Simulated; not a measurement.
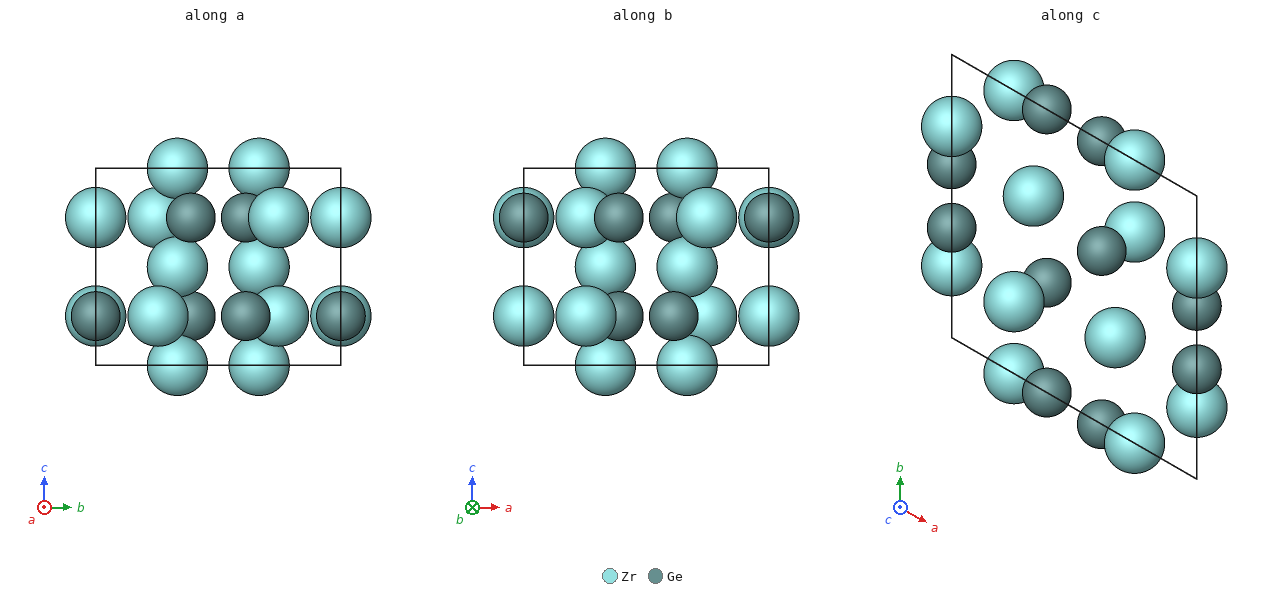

A spheres-only rendering, viewed along the a axis, along the b axis and along the c axis. Thin lines show the conventional unit cell, with boundary atoms drawn in all their periodic places.

Cell constants: a = 8.077 Å, b = 8.077 Å, c = 5.620 Å, α = 90.00°, β = 90.00°, γ = 120.00°.

What composition does the cell have?

Zr$_{5}$Ge$_{3}$. The cell holds 10 Zr, 6 Ge, counting shared atoms by their share.

Which of the 230 space groups is it?

P6_3/mcm (No. 193), with Zr on 6g, Zr on 4d and Ge on 6g.

The model was built from a structure listed in the Materials Project. Earlier steps of the study may have refined or changed the cell and positions. It went into a calculation with the program.

Run time: a run of the calculation behind this (16 atoms in its input) took 2.5 min of wall time on one thread of Intel Xeon Platinum 8488C (Sapphire Rapids). The host was shared, and the program was a development build.
